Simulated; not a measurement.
A series of calculations on C

**1. Relaxation**

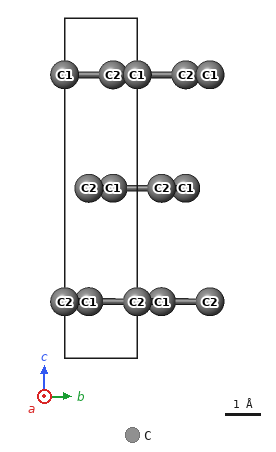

A crystal of C (set up in R-3m), before the relaxation. Style: ball-and-stick. Shown: the conventional cell (3 times the calculation's cell), repeated 1 × 2 × 1 with one cell outlined, along the a axis. Lengths and directions refer to the drawn axes.

Case: volume × 0.97, shape and atoms relaxed.

Computed with DFT LDA, scalar-relativistic, plane waves, PAW.

The input:
```yaml
crystal:
  lattice:
    - [1.2101633046, 0.6986881097, 3.2726026091]
    - [-1.2101633046, 0.6986881097, 3.2726026091]
    - [0.0, -1.3973762194, 3.2726026091]
  atoms:
    - { symbol: C, position: [0.8334288271, 0.8334288271, 0.8334288271] }
    - { symbol: C, position: [0.1665711729, 0.1665711729, 0.1665711729] }
basis:
  ecutwfc: 420
kpoints:
  mp_grid: { grid: [12, 12, 12] }
hamiltonian:
  xc: lda
scf:
  occupations: { method: gaussian, width: 0.02 }
output:
  forces: true
  stress: true
  eigenvalues: true
  write_density: true
  write_potential: true
  elf: true
  volumetric_format: npy
relax:
  adjacent_minimum: "off"
  f_tol: 0.01
  max_steps: 30
  cell: { stress_tol: 0.1, fix: [volume] }
```

Launched with:
```bash
dft run input.yaml --threads 1 --pin off --max-ram 2560MiB --backend cpu --events-out ev --progress --plain --runs-dir out
```

What does the optimiser find from here?

The energy falls by 6.6 meV per atom in 3 accepted moves (5 points after the start). The largest force component goes from 0.0016 to 0.00023 eV/Å. The pressure goes from 9.45 to 1.11 GPa. At 2 points the geometry stayed and the basis and grid were re-selected for the new cell (energy shift of 0.1 meV per atom at most each time). The atoms keep their places relative to the cell (all moves are under 0.005 Å). The drawn cell changes at constant volume: a = b 2.420 → 2.443 Å (+0.9 %), c 9.818 → 9.638 Å (−1.8 %). Some distances before and after: C1–C2 1.397 → 1.410 Å. The space group stays R-3m (No. 166). The run took 31 s on 1 thread of AMD EPYC (Zen 3), on a shared host, peak memory 0.33 GiB.

Step by step:

```
step  E − E(0), meV/atom  largest force component, eV/Å  pressure, GPa                      note
   0                0.00                         0.0016           9.45                          
   1               -5.99                         0.0066           3.69                          
   2               -6.62                         0.0009           1.26                          
   3               -6.57                         0.0010           1.25  same geometry, new basis
   4               -6.57                         0.0003           1.11                          
   5               -6.58                         0.0002           1.11  same geometry, new basis
```

After the run, drawn alike:

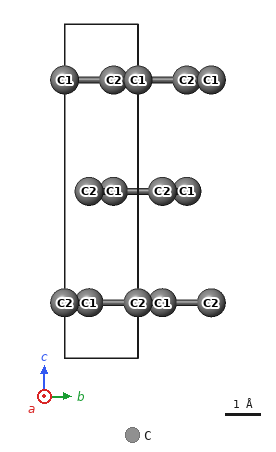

Limits of the set-up: without a dispersion correction the spacing of layers or molecules that only dispersion holds together is unreliable.

**2. Relaxation**

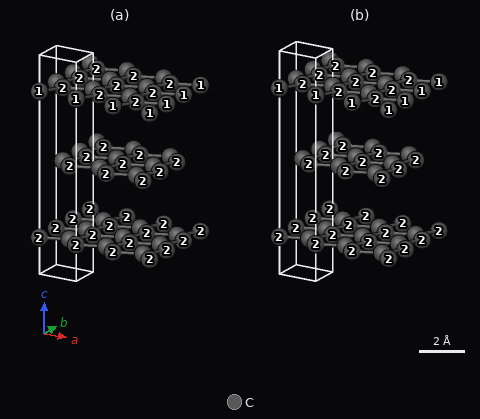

The structure of a crystal of C (set up in R-3m) before (left) and after (right) a relaxation, at one scale.

The picture is a ball-and-stick view of the conventional cell (3 times the calculation's cell), repeated 3 × 3 × 1 with one cell outlined, seen slightly off an axis. Lengths and directions refer to the drawn axes.

Case: volume × 1.03, shape and atoms relaxed.

Level of theory: DFT LDA, scalar-relativistic, plane waves, PAW. Set-up: plane-wave cutoff 420 eV; k-point mesh 12 × 12 × 12; occupations gaussian; smearing width 0.02 eV; no spin polarisation; cell relaxed at fixed volume; force threshold 0.01 eV/Å; at most 30 steps.

Q: Describe what moved and what it gained.

A: The atoms keep their places relative to the cell (all moves are under 0.005 Å). The drawn cell changes at constant volume: a = b 2.469 → 2.447 Å (−0.9 %), c 10.016 → 10.202 Å (+1.9 %). Some distances before and after: C1–C2 1.426 → 1.413 Å. The space group stays R-3m (No. 166). After 3 accepted moves (5 points after the start) the energy has fallen by 12.3 meV per cell of the calculation. Largest force component: 0.0018 eV/Å at the start, 0.00072 eV/Å at the end. The pressure goes from −8.27 to −0.76 GPa. The SCF was repeated twice at an unchanged geometry on a basis and grid sized afresh for the cell, which shifted the energy by 0.6 meV per cell of the calculation at most.

Limits of the set-up: without a dispersion correction the spacing of layers or molecules that only dispersion holds together is unreliable.

**3. Scan**

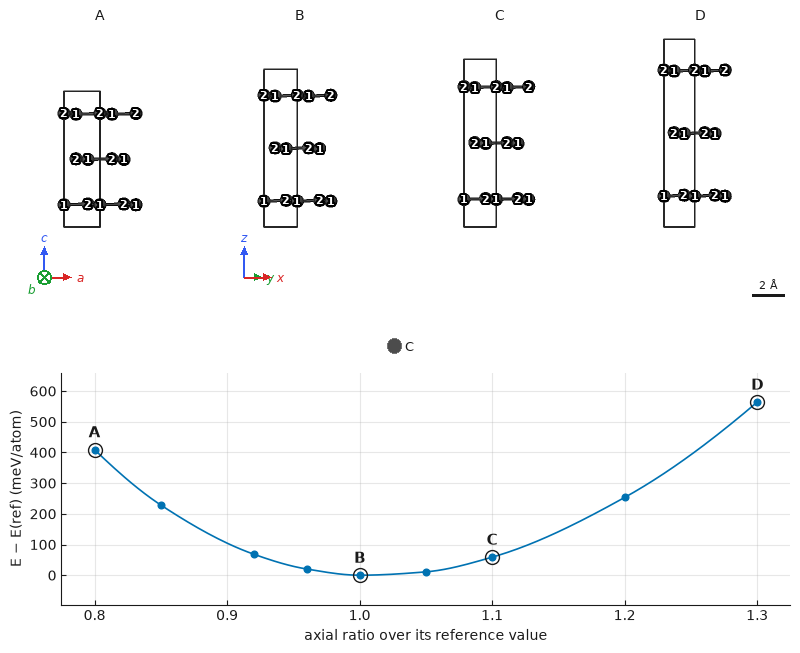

Energy scan for solid C (R-3m), in which the ratio of the cell's length along z to its lengths across, counted as 1 for the reference, is changed at fixed volume (a c/a path), with the atoms kept at their fractional coordinates. x, y and z are the Cartesian axes of the input. The lettered frames are marked on the plot. The picture is a ball-and-stick view of the conventional cell (3 times the calculation's cell), repeated 2 × 2 × 1 with one cell outlined, seen along the b axis. Lengths and directions refer to the drawn axes.

All numbers below come from an electronic-structure code, DFT LDA, scalar-relativistic, plane waves, PAW. (plane-wave cutoff 420 eV; k-point mesh 12 × 12 × 12; occupations gaussian; smearing width 0.05 eV; no spin polarisation). Energies (free energies at the smearing named) are counted from the cell as listed in its source, which wasn't relaxed.

Describe the profile.

Answer. The lowest computed point lies at the relative ratio 1.00 (0 meV/atom). The end points stand at 409 meV/atom (0.80) and 564 meV/atom (1.30). The unrelaxed reference is under a pressure of −4.1 GPa. The distortion keeps the space group R-3m. At the relative ratio 1.30 the cell of the drawing goes a 2.456 → 2.250 Å, b 2.456 → 2.250 Å, c 10.041 → 11.960 Å.

Limits of the set-up: without a dispersion correction the spacing of layers or molecules that only dispersion holds together is unreliable.
